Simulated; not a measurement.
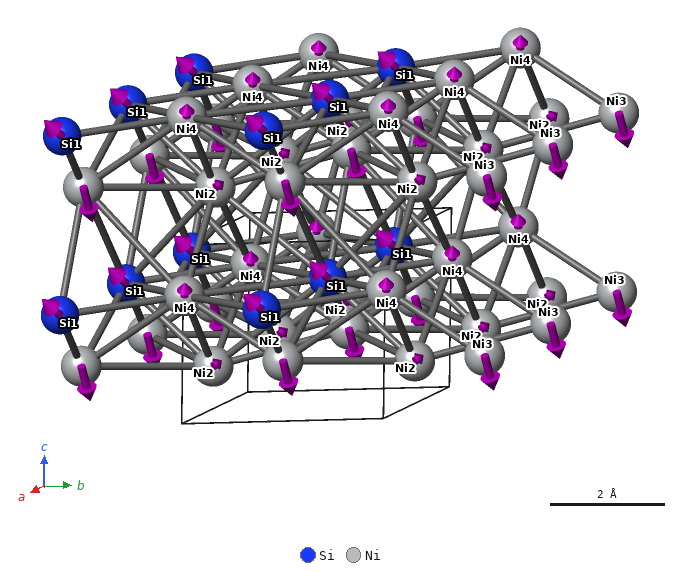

A relaxation of a crystal of SiNi3 (set up in P1). The starting structure is drawn; purple arrows show the displacements (the part carried along by the change of the cell is left out), 2 times their true length.

The picture is a ball-and-stick view of the cell of the calculation, repeated 3 × 2 × 2 with one cell outlined, seen slightly off an axis.

Case: all atoms moved at random, sigma 0.25 Å for each component, cell strained at random, sigma 0.1; relaxed back.

The calculation used DFT PBE, scalar-relativistic, plane waves, PAW. (plane-wave cutoff 420 eV; k-point mesh 10 × 10 × 10; occupations gaussian; smearing width 0.15 eV; no spin polarisation; cell and atoms relaxed; force threshold 0.01 eV/Å; at most 80 steps)

> Atoms of which element are displaced furthest, and by how much?

Nickel: up to 0.38 Å, against 0.26 Å for silicon.

> What happened in the run?

Over 7 accepted moves (9 points after the start) the energy falls by 974 meV per atom. Largest force component: 9.4 eV/Å at the start, 0.00026 eV/Å at the end. Pressure: 44.91 GPa at the start and −0.01 GPa at the end. The SCF was repeated twice at an unchanged geometry on a basis and grid sized afresh for the cell, which shifted the energy by 4.8 meV per atom at most. The largest move relative to the cell is that of Ni3, 0.38 Å along [−1 0 −2]. By element the largest moves are Ni 0.38 Å, Si 0.26 Å. Cell: a 3.316 → 3.506 Å (+5.7 %), b 4.028 → 3.506 Å (−12.9 %), c 3.179 → 3.506 Å (+10.3 %), α 84.0° → 90.0°, β 91.9° → 90.0°, γ 82.7° → 90.0°. Volume +3.0 %. Near-neighbour distances that change, for instance: Si1–Ni3 1.718 → 2.479 Å, Ni3–Ni4 3.063 → 2.479 Å, Ni2–Ni3 2.934 → 2.479 Å, Ni2–Ni4 2.109 → 2.479 Å. New near contacts form: Ni3–Ni4 (3.06 → 2.48 Å). The space group (tolerance 0.01 Å) goes from P1 (No. 1) to Pm-3m (No. 221).

Timing: the PBE cell relaxation behind this (4 atoms in its input) needed 5.9 min of wall time on 2 threads of Arm Neoverse V2, with a peak memory of 0.81 GiB. Launch command: `dft run input.yaml --threads 2 --pin off --max-ram 5120MiB --backend cpu --events-out ev --progress --plain --runs-dir out`. The host was shared, so the time is rough. The program was a development build.
